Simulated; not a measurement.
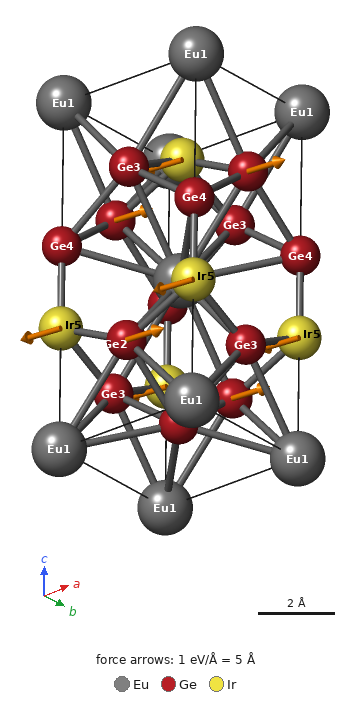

A changed version of solid EuGe₃Ir (built on the EuGe3Ir-type type), with the computed forces as orange arrows. Besides, the cell is strained by +1.5 % along [2 0 1], −1.5 % along [2 0 −1], none along the third axis (volume 0.0 %). A ball-and-stick model of the conventional cell (2 times the calculation's cell), seen from a free direction. Lengths and directions refer to the drawn axes.

Method: DFT PBE+U, scalar-relativistic, plane waves, PAW. Set-up: plane-wave cutoff 420 eV; k-point mesh 8 × 8 × 8; occupations gaussian; smearing width 0.05 eV; U Eu 6.0 eV; collinear spin.

Q: Where do the forces point?

A: The atoms keep their fractional coordinates. No relaxation follows. The energy rises by 2.7 meV per atom. Pressure: 0.1 GPa before, 0.2 GPa after. The principal stresses (compression positive) are 1.7 GPa along [2 0 −1], 0.2 GPa along b, −1.2 GPa along [2 0 1]. The largest force is 0.28 eV/Å, on Ir5, along −a. The absolute magnetisation per cell goes from 7.17 to 7.16 μB (net moment 6.96 and 6.97 μB). Some distances before and after: Eu–Ge 3.429 → 3.378 to 3.480 Å, Eu–Ge 3.349 → 3.299 to 3.399 Å, Ge–Ge 2.764 → 2.725 to 2.803 Å, Ge–Ir 2.480 → 2.451 to 2.509 Å. The space group (tolerance 0.01 Å) goes from I4mm (No. 107) to Cm (No. 8).

Wall time of the runs with 5 atoms in the input: PBE+U fixed-volume relaxation, 21 s; PBE+U single point, 24 s. They ran on 4 threads of AMD EPYC 9R45 (Zen 5). Launch command: `dft run input.yaml --threads 4 --pin off --max-ram 7168MiB --backend cpu --events-out ev --progress --plain --runs-dir out`. The times give a sense of scale, and aren't a controlled comparison. The hosts were shared with other jobs. The program was a development build.
